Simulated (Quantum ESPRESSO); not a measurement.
# BaSi2 (P-3m1) in Quantum ESPRESSO: a series of runs

Runs on BaSi2. Level: PBEsol. Tasks: phonon dispersion, Wannier functions.

All numbers are computed with Quantum ESPRESSO 7.5; they aren't measurements. Logs are shortened: lines on timing, memory, paths and dates and some standing lists are left out, and cuts for length are marked.

## Step 1: Starting point

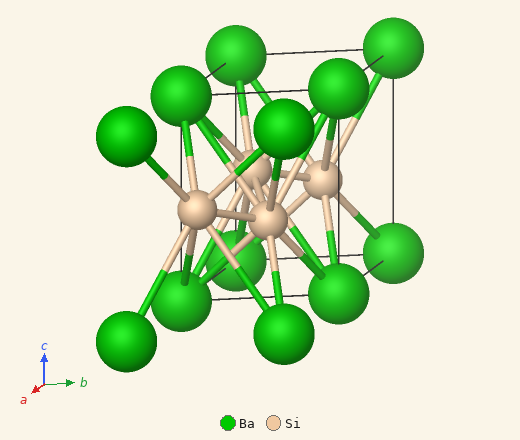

The structure, seen slightly off an axis (barium green, silicon light orange).

The cell is a database's computed one.

## Step 2: Phonon dispersion, PBEsol

File pw.in:

```
&CONTROL
  calculation = 'scf'
  prefix = 'pwscf'
  outdir = './tmp'
  pseudo_dir = './pseudo'
  tprnfor = .true.
  tstress = .true.
  disk_io = 'low'
/
&SYSTEM
  ibrav = 0
  nat = 3
  ntyp = 2
  ecutwfc = 44
  nbnd = 15
  occupations = 'smearing'
  smearing = 'mp'
  degauss = 0.01999163
/
&ELECTRONS
  conv_thr = 6d-10
  electron_maxstep = 120
  mixing_beta = 0.5
/
ATOMIC_SPECIES
Ba   137.3270 Ba.upf
Si    28.0850 Si.upf
CELL_PARAMETERS angstrom
   4.0620253061    0.0000000000    0.0000000000
  -2.0310126531    3.5178171059    0.0000000000
   0.0000000000    0.0000000000    5.4091081100
ATOMIC_POSITIONS crystal
Ba     0.0000000000    0.0000000000    0.0000000000
Si     0.3333333333    0.6666666667    0.4357641500
Si     0.6666666667    0.3333333333    0.5642358500
K_POINTS automatic
6 6 4 0 0 0
```

File relax.in:

```
&CONTROL
  calculation = 'vc-relax'
  prefix = 'pwscf'
  outdir = './tmp'
  pseudo_dir = './pseudo'
  tprnfor = .true.
  tstress = .true.
  disk_io = 'low'
  nstep = 40
  forc_conv_thr = 0.0001
  etot_conv_thr = 1d-06
/
&SYSTEM
  ibrav = 0
  nat = 3
  ntyp = 2
  ecutwfc = 44
  nbnd = 15
  occupations = 'smearing'
  smearing = 'mp'
  degauss = 0.01999163
/
&ELECTRONS
  conv_thr = 6d-10
  electron_maxstep = 120
  mixing_beta = 0.5
/
&IONS
  ion_dynamics = 'bfgs'
/
&CELL
  cell_dynamics = 'bfgs'
  press = 0
  press_conv_thr = 0.2
/
ATOMIC_SPECIES
Ba   137.3270 Ba.upf
Si    28.0850 Si.upf
CELL_PARAMETERS angstrom
   4.0620253061    0.0000000000    0.0000000000
  -2.0310126531    3.5178171059    0.0000000000
   0.0000000000    0.0000000000    5.4091081100
ATOMIC_POSITIONS crystal
Ba     0.0000000000    0.0000000000    0.0000000000
Si     0.3333333333    0.6666666667    0.4357641500
Si     0.6666666667    0.3333333333    0.5642358500
K_POINTS automatic
6 6 4 0 0 0
```

File scf2.in:

```
&CONTROL
  calculation = 'scf'
  prefix = 'pwscf'
  outdir = './tmp'
  pseudo_dir = './pseudo'
  tprnfor = .true.
  tstress = .true.
  disk_io = 'low'
/
&SYSTEM
  ibrav = 0
  nat = 3
  ntyp = 2
  ecutwfc = 44
  nbnd = 15
  occupations = 'smearing'
  smearing = 'mp'
  degauss = 0.01999163
/
&ELECTRONS
  conv_thr = 1d-13
  electron_maxstep = 120
  mixing_beta = 0.5
  startingpot = 'file'
  startingwfc = 'file'
/
ATOMIC_SPECIES
Ba   137.3270 Ba.upf
Si    28.0850 Si.upf
CELL_PARAMETERS angstrom
   4.0584234893    0.0000000000    0.0000000000
  -2.0292117447    3.5146978411    0.0000000000
   0.0000000000    0.0000000000    5.1549631017
ATOMIC_POSITIONS crystal
Ba     0.0000000000    0.0000000000    0.0000000000
Si     0.3333333333    0.6666666667    0.4442508921
Si     0.6666666667    0.3333333333    0.5557491079
K_POINTS automatic
6 6 4 0 0 0
```

File ph.in:

```
phonon_bands of BaSi2
&INPUTPH
  prefix = 'pwscf'
  outdir = './tmp'
  tr2_ph = 1d-16
  fildyn = 'dyn'
  niter_ph = 60
  alpha_mix(1) = 0.4
  ldisp = .true.
  nq1 = 2
  nq2 = 2
  nq3 = 2
/
```

File q2r.in:

```
&INPUT
  fildyn = 'dyn'
  zasr = 'crystal'
  flfrc = 'fc'
/
```

File matdyn.in:

```
&INPUT
  asr = 'crystal'
  flfrc = 'fc'
  flfrq = 'freq'
  q_in_cryst_coord = .true.
  flvec = ' '
/
80
 0.0000000000  0.0000000000  0.0000000000
 0.0500000000  0.0000000000  0.0000000000
 0.1000000000  0.0000000000  0.0000000000
 0.1500000000  0.0000000000  0.0000000000
 0.2000000000  0.0000000000  0.0000000000
 0.2500000000  0.0000000000  0.0000000000
 0.3000000000  0.0000000000  0.0000000000
 0.3500000000  0.0000000000  0.0000000000
 0.4000000000  0.0000000000  0.0000000000
 0.4500000000  0.0000000000  0.0000000000
 0.5000000000  0.0000000000  0.0000000000
 0.4666666667  0.0666666667  0.0000000000
 0.4333333333  0.1333333333  0.0000000000
 0.4000000000  0.2000000000  0.0000000000
 0.3666666667  0.2666666667  0.0000000000
 0.3333333333  0.3333333333  0.0000000000
 0.3055555556  0.3055555556  0.0000000000
 0.2777777778  0.2777777778  0.0000000000
 0.2500000000  0.2500000000  0.0000000000
 0.2222222222  0.2222222222  0.0000000000
 0.1944444444  0.1944444444  0.0000000000
 0.1666666667  0.1666666667  0.0000000000
 0.1388888889  0.1388888889  0.0000000000
 0.1111111111  0.1111111111  0.0000000000
 0.0833333333  0.0833333333  0.0000000000
 0.0555555556  0.0555555556  0.0000000000
 0.0277777778  0.0277777778  0.0000000000
 0.0000000000  0.0000000000  0.0000000000
 0.0000000000  0.0000000000  0.0714285714
 0.0000000000  0.0000000000  0.1428571429
 0.0000000000  0.0000000000  0.2142857143
 0.0000000000  0.0000000000  0.2857142857
 0.0000000000  0.0000000000  0.3571428571
 0.0000000000  0.0000000000  0.4285714286
 0.0000000000  0.0000000000  0.5000000000
 0.0500000000  0.0000000000  0.5000000000
 0.1000000000  0.0000000000  0.5000000000
 0.1500000000  0.0000000000  0.5000000000
 0.2000000000  0.0000000000  0.5000000000
 0.2500000000  0.0000000000  0.5000000000
 0.3000000000  0.0000000000  0.5000000000
 0.3500000000  0.0000000000  0.5000000000
 0.4000000000  0.0000000000  0.5000000000
 0.4500000000  0.0000000000  0.5000000000
 0.5000000000  0.0000000000  0.5000000000
 0.4722222222  0.0555555556  0.5000000000
 0.4444444444  0.1111111111  0.5000000000
 0.4166666667  0.1666666667  0.5000000000
 0.3888888889  0.2222222222  0.5000000000
 0.3611111111  0.2777777778  0.5000000000
 0.3333333333  0.3333333333  0.5000000000
 0.3076923077  0.3076923077  0.5000000000
 0.2820512821  0.2820512821  0.5000000000
 0.2564102564  0.2564102564  0.5000000000
 0.2307692308  0.2307692308  0.5000000000
 0.2051282051  0.2051282051  0.5000000000
 0.1794871795  0.1794871795  0.5000000000
 0.1538461538  0.1538461538  0.5000000000
 0.1282051282  0.1282051282  0.5000000000
 0.1025641026  0.1025641026  0.5000000000
 0.0769230769  0.0769230769  0.5000000000
 0.0512820513  0.0512820513  0.5000000000
 0.0256410256  0.0256410256  0.5000000000
 0.0000000000  0.0000000000  0.5000000000
 0.5000000000  0.0000000000  0.5000000000
 0.5000000000  0.0000000000  0.4285714286
 0.5000000000  0.0000000000  0.3571428571
 0.5000000000  0.0000000000  0.2857142857
 0.5000000000  0.0000000000  0.2142857143
 0.5000000000  0.0000000000  0.1428571429
 0.5000000000  0.0000000000  0.0714285714
 0.5000000000  0.0000000000  0.0000000000
 0.3333333333  0.3333333333  0.0000000000
 0.3333333333  0.3333333333  0.0714285714
 0.3333333333  0.3333333333  0.1428571429
 0.3333333333  0.3333333333  0.2142857143
 0.3333333333  0.3333333333  0.2857142857
 0.3333333333  0.3333333333  0.3571428571
 0.3333333333  0.3333333333  0.4285714286
 0.3333333333  0.3333333333  0.5000000000
```

File matdyn_dos.in:

```
&INPUT
  asr = 'crystal'
  flfrc = 'fc'
  dos = .true.
  fldos = 'phdos'
  nk1 = 9
  nk2 = 9
  nk3 = 8
  deltaE = 2
  flvec = ' '
  flfrq = ' '
/
```

Potentials or basis: PseudoDojo 0.4.1 SR PBEsol standard.

Command:

```
OMP_NUM_THREADS=1 pw.x -in pw.in > pw.out
OMP_NUM_THREADS=1 pw.x -in relax.in > relax.out
OMP_NUM_THREADS=1 pw.x -in scf2.in > scf2.out
OMP_NUM_THREADS=1 ph.x -in ph.in > ph.out
OMP_NUM_THREADS=1 q2r.x -in q2r.in > q2r.out
OMP_NUM_THREADS=1 matdyn.x -in matdyn.in > matdyn.out
OMP_NUM_THREADS=1 matdyn.x -in matdyn_dos.in > matdyn_dos.out
```

pw.out:

```text
This program is part of the open-source Quantum ESPRESSO suite
     for quantum simulation of materials; please cite
[... 9 lines left out ...]
     --------------------
     sticks:   dense  smooth     PW     G-vecs:    dense   smooth      PW
     Sum         721     721    211                20503    20503    3389

     Using Slab Decomposition

     bravais-lattice index     =            0
     lattice parameter (alat)  =       7.6761  a.u.
     unit-cell volume          =     521.6007 (a.u.)^3
     number of atoms/cell      =            3
     number of atomic types    =            2
     number of electrons       =        18.00
     number of Kohn-Sham states=           15
     kinetic-energy cutoff     =      44.0000  Ry
     charge density cutoff     =     176.0000  Ry
     scf convergence threshold =      6.0E-10
     mixing beta               =       0.5000
     number of iterations used =            8  plain     mixing
     Exchange-correlation= PBESOL
                           (   1   4  10   8   0   0   0)

     celldm(1)=   7.676115  celldm(2)=   0.000000  celldm(3)=   0.000000
     celldm(4)=   0.000000  celldm(5)=   0.000000  celldm(6)=   0.000000

     crystal axes: (cart. coord. in units of alat)
               a(1) = (   1.000000   0.000000   0.000000 )
               a(2) = (  -0.500000   0.866025   0.000000 )
               a(3) = (   0.000000   0.000000   1.331628 )

     reciprocal axes: (cart. coord. in units 2 pi/alat)
               b(1) = (  1.000000  0.577350 -0.000000 )
               b(2) = (  0.000000  1.154701  0.000000 )
               b(3) = (  0.000000 -0.000000  0.750960 )

     PseudoPot. # 1 for Ba read from file:
     Ba.upf
     Pseudo is Norm-conserving + core correction, Zval = 10.0
     Generated using ONCVPSP code by D. R. Hamann
     Using radial grid of 1936 points,  6 beta functions with:
                l(1) =   0
                l(2) =   0
                l(3) =   1
                l(4) =   1
                l(5) =   2
                l(6) =   2

     PseudoPot. # 2 for Si read from file:
     Si.upf
     Pseudo is Norm-conserving + core correction, Zval =  4.0
     Generated using ONCVPSP code by D. R. Hamann
     Using radial grid of 1510 points,  6 beta functions with:
                l(1) =   0
                l(2) =   0
                l(3) =   1
                l(4) =   1
                l(5) =   2
                l(6) =   2

     atomic species   valence    mass     pseudopotential
     Ba               10.00   137.32700     Ba( 1.00)
     Si                4.00    28.08500     Si( 1.00)

     12 Sym. Ops., with inversion, found

   Cartesian axes

     site n.     atom                  positions (alat units)
         1        Ba     tau(   1) = (   0.0000000   0.0000000   0.0000000  )
         2        Si     tau(   2) = (  -0.0000000   0.5773503   0.5802759  )
         3        Si     tau(   3) = (   0.5000000   0.2886751   0.7513525  )

     number of k points=    24  Methfessel-Paxton smearing, width (Ry)=  0.0200
                       cart. coord. in units 2pi/alat
        k(    1) = (   0.0000000   0.0000000   0.0000000), wk =   0.0138889
        k(    2) = (   0.0000000   0.0000000   0.1877401), wk =   0.0277778
        k(    3) = (   0.0000000   0.0000000  -0.3754801), wk =   0.0138889
        k(    4) = (   0.0000000   0.1924501   0.0000000), wk =   0.0833333
        k(    5) = (   0.0000000   0.1924501   0.1877401), wk =   0.0833333
        k(    6) = (   0.0000000   0.1924501  -0.3754801), wk =   0.0833333
[... 16 lines left out ...]
        k(   23) = (   0.0000000   0.3849002  -0.1877401), wk =   0.0833333
        k(   24) = (  -0.1666667   0.4811252  -0.1877401), wk =   0.1666667

     Dense  grid:    20503 G-vectors     FFT dimensions: (  36,  36,  45)

     Initial potential from superposition of free atoms

     starting charge      17.9836, renormalised to      18.0000
     Starting wfcs are   13 randomized atomic wfcs +    2 random wfcs

     Self-consistent Calculation

     iteration #  1     ecut=    44.00 Ry     beta= 0.50
     Davidson diagonalization with overlap
     ethr =  1.00E-02,  avg # of iterations =  6.3

     Threshold (ethr) on eigenvalues was too large:
     Diagonalizing with lowered threshold

     Davidson diagonalization with overlap
     ethr =  2.27E-04,  avg # of iterations =  5.6

     total energy              =     -73.20081728 Ry
     estimated scf accuracy    <       0.04054470 Ry

     iteration #  2     ecut=    44.00 Ry     beta= 0.50
     Davidson diagonalization with overlap
     ethr =  2.25E-04,  avg # of iterations =  1.4
[... 36 lines left out ...]
     total energy              =     -73.20310481 Ry
     estimated scf accuracy    <          6.8E-09 Ry

     iteration #  8     ecut=    44.00 Ry     beta= 0.50
     Davidson diagonalization with overlap
     ethr =  3.76E-11,  avg # of iterations =  2.2

     End of self-consistent calculation

          k = 0.0000 0.0000 0.0000 (  2535 PWs)   bands (ev):

   -19.3171  -4.7581  -4.1323  -4.1323  -2.2913   5.5772   6.8795   6.8795
     7.3480   8.8874  10.6737  10.6737  11.8430  11.8430  12.0076

          k = 0.0000 0.0000 0.1877 (  2578 PWs)   bands (ev):

   -19.3158  -4.9775  -4.1294  -4.1294  -1.8312   4.5976   6.9778   6.9778
     8.3283   9.0046   9.9726   9.9726  11.2947  11.2947  11.6640
[... 28 lines left out ...]
   -19.2449  -4.8882  -4.6784  -4.2891  -0.9163   2.7248   5.5778   5.8967
     7.2826   9.1354  11.1367  11.3359  11.8650  13.3647  13.6015

          k = 0.0000 0.3849-0.3755 (  2568 PWs)   bands (ev):

   -19.2439  -4.8547  -4.7722  -4.2842  -0.8278   2.6911   5.6133   5.7753
     7.5099   9.1977  10.8991  11.4108  12.0818  13.1315  13.6113

          k = 0.0000-0.5774 0.0000 (  2570 PWs)   bands (ev):

   -19.2216  -5.1366  -4.5184  -4.3460   0.0189   1.1441   5.4414   5.8758
     7.8361   8.4845   9.7105  10.6847  12.4490  14.7452  14.7482

          k = 0.0000-0.5774 0.1877 (  2574 PWs)   bands (ev):

   -19.2208  -5.1013  -4.5790  -4.3404  -0.2129   1.3897   5.6833   6.0277
     7.2303   8.3713  10.8448  11.4766  11.7955  13.9901  14.8597

          k = 0.0000-0.5774-0.3755 (  2568 PWs)   bands (ev):

   -19.2199  -5.0646  -4.6371  -4.3348  -0.4198   1.6500   5.5147   6.4748
     6.8224   9.1170  10.6823  10.8381  13.2456  13.4689  15.2035

          k = 0.1667 0.2887 0.0000 (  2556 PWs)   bands (ev):

   -19.2578  -4.7601  -4.6120  -4.3242  -1.2682   3.2686   5.5339   5.8083
     8.2904   9.9215  10.0114  10.5442  11.4608  11.8690  13.3638

          k = 0.1667 0.2887 0.1877 (  2558 PWs)   bands (ev):
[... 41 lines left out ...]
   -19.2923  -4.8868  -4.4004  -4.1839  -1.5711   4.2960   5.6708   6.5684
     8.6506   9.4735   9.9342  10.2474  11.4526  12.0009  12.2694

          k = 0.0000 0.3849-0.1877 (  2578 PWs)   bands (ev):

   -19.2449  -4.9006  -4.6682  -4.2893  -0.8678   2.4741   5.8280   5.9391
     8.3236   8.4210  10.2795  11.0692  11.3943  12.9858  13.7178

          k =-0.1667 0.4811-0.1877 (  2574 PWs)   bands (ev):

   -19.2208  -4.9872  -4.5808  -4.4831  -0.2477   1.6221   4.8126   6.1656
     7.5950   9.6855  10.4325  11.3430  12.0997  12.6573  14.4697

     the Fermi energy is     8.4922 ev

!    total energy              =     -73.20310481 Ry
     estimated scf accuracy    <          4.7E-10 Ry
     smearing contrib. (-TS)   =      -0.00018211 Ry
     internal energy E=F+TS    =     -73.20292270 Ry

     The total energy is F=E-TS. E is the sum of the following terms:
     one-electron contribution =       1.86800413 Ry
     hartree contribution      =       6.62066978 Ry
     xc contribution           =     -19.43352667 Ry
     ewald contribution        =     -62.25806994 Ry

     convergence has been achieved in   8 iterations

     Forces acting on atoms (cartesian axes, Ry/au):

     atom    1 type  1   force =     0.00000000    0.00000000    0.00000000
     atom    2 type  2   force =     0.00000000   -0.00000000    0.00396033
     atom    3 type  2   force =     0.00000000   -0.00000000   -0.00396033

     Total force =     0.005601     Total SCF correction =     0.000008

     Computing stress (Cartesian axis) and pressure

          total   stress  (Ry/bohr**3)                   (kbar)     P=      -22.51
  -0.00011333  -0.00000000  -0.00000000          -16.67       -0.00       -0.00
  -0.00000000  -0.00011333  -0.00000000           -0.00      -16.67       -0.00
   0.00000000   0.00000000  -0.00023249            0.00        0.00      -34.20

=------------------------------------------------------------------------------=
   JOB DONE.
=------------------------------------------------------------------------------=
```

Wall time 32 min (1 thread of Arm Neoverse V1, shared host); peak memory 0.09 GiB.

What came out:

* Free energy: -996.0258 eV
* Relaxed volume: 24.51 Å³/atom
* Relaxed cell: a = 4.058 Å, b = 4.058 Å, c = 5.155 Å, α = 90.00°, β = 90.00°, γ = 120.00°
* Space group after relaxing: P-3m1 (No. 164)
* Pressure after relaxing: 0.0 GPa
* Band gap on the k mesh: none (metal or under the smearing width)
* Highest phonon frequency: 420 cm⁻¹
* Zero-point energy: 0.037 eV/atom

Step by step:
```tsv
step	energy change (eV)	largest force (eV/Å)	pressure (GPa)	volume (Å³)
1	0.0000	0.1018	-2.25	77.29
2	-0.0131	0.1092	-1.72	76.41
3	-0.0238	0.1137	-1.18	75.53
4	-0.0343	0.1134	-0.40	74.37
5	-0.0403	0.0970	0.59	72.97
6	-0.0419	0.0852	0.57	72.95
7	-0.0440	0.0665	0.42	73.07
8	-0.0462	0.0381	0.17	73.32
9	-0.0467	0.0215	0.02	73.49
10	-0.0468	0.0157	-0.01	73.52
11	-0.0468	0.0106	-0.02	73.54
12	-0.0468	0.0037	-0.02	73.54
13	-0.0468	0.0001	-0.01	73.53
```

Final structure:
```cif
data_structure
_symmetry_space_group_name_H-M 'P 1'
_symmetry_Int_Tables_number 1
_cell_length_a 4.0584
_cell_length_b 4.0584
_cell_length_c 5.1550
_cell_angle_alpha 90.000
_cell_angle_beta 90.000
_cell_angle_gamma 120.000
_cell_volume 73.53
loop_
_atom_site_label
_atom_site_type_symbol
_atom_site_fract_x
_atom_site_fract_y
_atom_site_fract_z
_atom_site_occupancy
Ba1 Ba 0.00000 0.00000 0.00000 1
Si1 Si 0.33333 0.66667 0.44425 1
Si2 Si 0.66667 0.33333 0.55575 1
```

Levels at points of the mesh, in eV from the Fermi level:
```tsv
k point	band 7	band 8	band 9	band 10	band 11	band 12
(0.00, 0.00, 0.00)	-1.95	-1.95	-0.97	0.10	2.01	2.01
(0.00, 0.00, -0.50)	-1.71	-1.71	0.22	0.77	0.77	1.58
(0.00, -0.50, 0.00)	-3.04	-2.86	-0.96	0.16	1.57	2.24
(0.00, -0.50, -0.50)	-3.31	-2.06	-1.49	0.46	2.61	2.99
```

Phonon frequencies in cm⁻¹ (negative: imaginary):
```csv
q point,frequencies
"(0.000, 0.000, 0.000)",0 0 0 147 147 183 218 420 420
"(0.350, 0.000, 0.000)",81 85 96 160 171 179 270 374 393
"(0.367, 0.267, 0.000)",88 91 94 174 176 205 311 324 384
"(0.167, 0.167, 0.000)",63 85 94 157 172 178 246 388 400
"(0.000, 0.000, 0.071)",16 16 18 147 147 182 217 420 420
"(0.050, 0.000, 0.500)",83 83 89 129 132 175 187 416 416
"(0.400, 0.000, 0.500)",78 80 100 167 176 183 288 357 385
"(0.361, 0.278, 0.500)",91 98 100 175 178 204 312 321 377
"(0.179, 0.179, 0.500)",80 88 89 162 169 180 250 380 394
"(0.000, 0.000, 0.500)",84 84 91 127 127 175 185 417 417
"(0.500, 0.000, 0.071)",87 92 98 166 171 179 318 336 384
"(0.333, 0.333, 0.357)",92 98 98 176 176 207 316 316 378
```

Phonon frequencies at the corners of the path (cm⁻¹, interpolated; i marks imaginary ones):
```
point                        frequencies
    Γ      0 0 0 147 147 183 218 420 420
    M   87 93 98 166 170 179 318 337 385
    K   90 90 92 175 175 209 316 316 383
    A   84 84 91 127 127 175 185 417 417
    L  78 79 104 171 177 184 319 330 381
    H   92 99 99 176 176 206 316 316 377
```

Phonon states per cell in windows of 20 cm⁻¹ (negative: imaginary):
```
from (cm⁻¹)  total    Ba    Si
          0   0.00  0.00  0.00
         20   0.03  0.02  0.01
         40   0.13  0.10  0.03
         60   0.58  0.49  0.09
         80   2.22  2.04  0.18
        100   0.13  0.12  0.01
        120   0.04  0.00  0.04
        140   0.43  0.05  0.38
        160   1.77  0.16  1.61
        180   0.66  0.08  0.59
        200   0.13  0.00  0.13
        220   0.14  0.00  0.14
        240   0.14  0.00  0.14
        260   0.16  0.00  0.15
        280   0.21  0.00  0.21
        300   0.26  0.00  0.26
        320   0.18  0.00  0.17
        340   0.26  0.00  0.26
        360   0.21  0.00  0.21
        380   0.92  0.00  0.92
        400   0.45  0.00  0.45
```

Harmonic thermodynamics per atom at this volume (zero-point energy 37.0 meV, Debye temperature from the second moment 426 K):
| T (K) | free energy (meV) | entropy (k_B) | heat capacity Cv (k_B) |
| --- | --- | --- | --- |
| 50 | 36.5 | 0.40 | 0.83 |
| 100 | 32.9 | 1.27 | 1.71 |
| 200 | 15.3 | 2.74 | 2.47 |
| 298.15 | -12.5 | 3.78 | 2.73 |
| 500 | -92.0 | 5.24 | 2.90 |
| 800 | -246.7 | 6.62 | 2.96 |

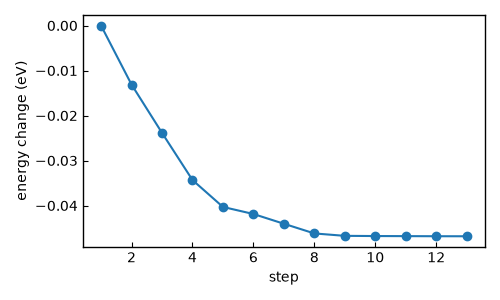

Energy along the run.

Caveat: the k mesh is coarse; the mesh is thin for the phonons of a metal; this release of the barium file is off; the q mesh is small, so phonon branches between its points and thermal values are rough. Spin-orbit coupling is left out, which matters for the levels of Ba.

(Continued in part 2 of 2.)
